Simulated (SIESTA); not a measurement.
# A series of single points on SnSeS

System: SnSeS (P3m1, 3 atoms in the cell).
Method: Kohn-Sham DFT of a periodic cell, LDA, PseudoDojo 0.4 standard, converted to PSML, no spin polarisation (SIESTA 5.4.2).

The 7 runs differ only in the geometry, by an even scaling of the cell at fixed fractional positions. The structure derives from a Materials Project entry.

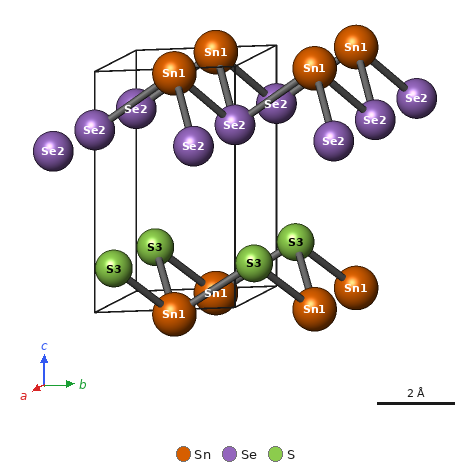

Figure 1. The structure of run 4 (ball-and-stick view of the cell of the calculation, repeated 2 × 2 × 1, seen slightly off an axis; atoms are numbered from 1 in the order of the input). An atom can appear more than once, as a periodic image.

**Input of run 4**
```
SystemName                      SnSeS
SystemLabel                     SnSeS
NumberOfSpecies                 3
NumberOfAtoms                   3
%block ChemicalSpeciesLabel
  1  50 Sn
  2  34 Se
  3  16 S
%endblock ChemicalSpeciesLabel

LatticeConstant                 1.0 Ang
%block LatticeVectors
     3.7602027100     0.0000000000     0.0000000000
    -1.8801013550     3.2564310702     0.0000000000
     0.0000000000     0.0000000000     6.3640250100
%endblock LatticeVectors
AtomicCoordinatesFormat         Fractional
%block AtomicCoordinatesAndAtomicSpecies
     0.3333333333     0.6666666667     0.0076460600  1  Sn
     0.0000000000     0.0000000000     0.7577104000  2  Se
     0.6666666667     0.3333333333     0.2346445400  3  S
%endblock AtomicCoordinatesAndAtomicSpecies

%block kgrid.MonkhorstPack
    8   0   0  0.0
    0   8   0  0.0
    0   0   4  0.0
%endblock kgrid.MonkhorstPack
XC.Functional                   LDA
XC.Authors                      PW92
PAO.BasisSize                   DZP
PAO.EnergyShift                 0.003 Ry
Mesh.Cutoff                     500 Ry
OccupationFunction              FD
ElectronicTemperature           0.05 eV
MaxSCFIterations                120
SCF.MustConverge                false
SCF.Mixer.Method                Pulay
SCF.Mixer.Weight                0.25
SCF.Mixer.History               8
SCF.DM.Tolerance                5.0e-05
SCF.H.Tolerance                 1.0e-03 eV
WriteForces                     true
Charge.Mulliken                 end
BandLinesScale                  ReciprocalLatticeVectors
%block BandLines
    1    0.000000   0.000000   0.000000  \Gamma
   11    0.500000   0.000000   0.000000  M
    7    0.333333   0.333333   0.000000  K
   13    0.000000   0.000000   0.000000  \Gamma
    6    0.000000   0.000000   0.500000  A
   11    0.500000   0.000000   0.500000  L
    7    0.333333   0.333333   0.500000  H
   13    0.000000   0.000000   0.500000  A
    1    0.500000   0.000000   0.500000  L
    6    0.500000   0.000000   0.000000  M
    1    0.333333   0.333333   0.000000  K
    6    0.333333   0.333333   0.500000  H
%endblock BandLines
%block PAO.Basis
  Sn 4
  n=5 0 2
    6.393 0.000
  n=5 1 2
    8.565 0.000
  n=4 2 2
    3.767 0.000
  n=5 2 1
    8.565
  Se 4
  n=4 0 2
    5.129 0.000
  n=4 1 2
    6.695 0.000
  n=3 2 2
    2.657 0.000
  n=4 2 1
    6.695
%endblock PAO.Basis
```

Command:
```bash
siesta SnSeS.fdf > SnSeS.out 2>&1
```

Run 3 has the same physical settings and fractional positions; its lattice vectors (Å) are:
```
   3.734966    0.000000    0.000000
  -1.867483    3.234575    0.000000
   0.000000    0.000000    6.321312
```

**Results, with one run withheld**

| run | volume per atom (Å³) | free energy per atom, from the lowest run given (meV) | pressure (GPa) | gap on the mesh (eV) |
| --- | --- | --- | --- | --- |
| 1 | 24.417 | 14.91 | 4.07 | 1.01 |
| 2 | 24.936 | 4.69 | 2.28 | 0.98 |
| 3 | 25.456 | ? | ? | ? |
| 4 | 25.975 | 0.00 | −0.70 | 0.90 |
| 5 | 26.495 | 4.36 | −1.96 | 0.86 |
| 6 | 27.015 | 12.51 | −3.05 | 0.83 |
| 7 | 27.534 | 24.04 | −4.03 | 0.79 |

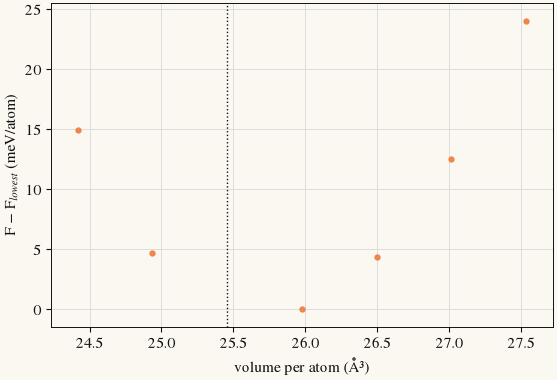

Figure 2. Free energy per atom of the runs given; the dotted line marks run 3.

Estimate the energy of run 3 from the others.

A cubic polynomial in V^(−2/3) (the Birch–Murnaghan form), fitted to the 6 runs given, misses them by at most 0.01 meV per atom. With x = V^(−2/3) − 0.11387 Å⁻², it reads F = 0.23432 − 1784.4 x + 9.411e+05 x² + 3.9974e+06 x³ (meV per atom). At run 3 it gives −0.07 meV per atom, and the run itself gives −0.07. The slope of the fit gives a pressure −dF/dV of 0.69 GPa there, and the run prints 0.69 GPa. The fit has its minimum at 25.705 Å³ per atom, where V d²F/dV² gives 69.6 GPa. Cell shape and fractional positions are held, so this is the stiffness under even scaling; the relaxed bulk modulus wasn't computed and can be far lower in a crystal of layers, chains or molecules like this one. The gap on the mesh goes, without turning, from 1.01 eV in run 1 to 0.79 eV in run 7; run 3 has 0.94 eV. These are gaps of this functional on this mesh, which can miss the band edges; they aren't the measured gap.

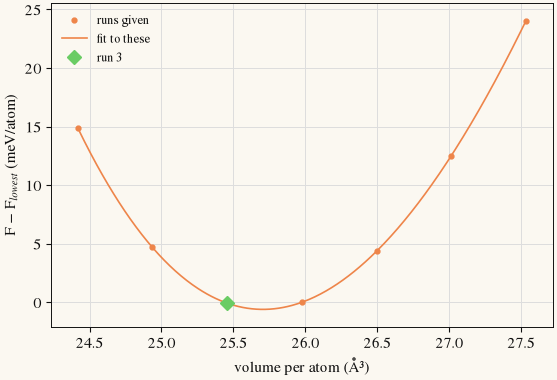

Figure 3. The fit and the withheld run.

**Some lines of the output (run 3)**
```
[...]
outcell: Cell volume (Ang**3)        :     76.3679
stepf: Fermi-Dirac step function
siesta: Etot    =     -5735.583369
siesta: FreeEng =     -5735.583370
        iscf     Eharris(eV)        E_KS(eV)     FreeEng(eV)     dDmax    Ef(eV) dHmax(eV)
siesta: E_KS(eV) =            -5736.4604
siesta: E_KS - E_eggbox =     -5736.4604
siesta: Etot    =     -5736.460351
siesta: FreeEng =     -5736.460359
siesta:         Fermi =      -5.389847
siesta: Cell volume =         76.367944 Ang**3
    Orbital volume contribution        =           2.708305 eV
```

Notes: Points of doubt noted for this run: mulliken charges of long orbitals. With a small basis of atomic orbitals these values can differ much from converged plane-wave results.

Wall time of the runs with 3 atoms in the input: LDA band structure, 45 s on one thread of Intel Xeon 6975P-C (Granite Rapids); LDA single point (6 runs), 43 to 48 s each on one thread of Arm Neoverse V1. The times give a sense of scale, and aren't a controlled comparison. The hosts were shared with other jobs, which can slow a run.
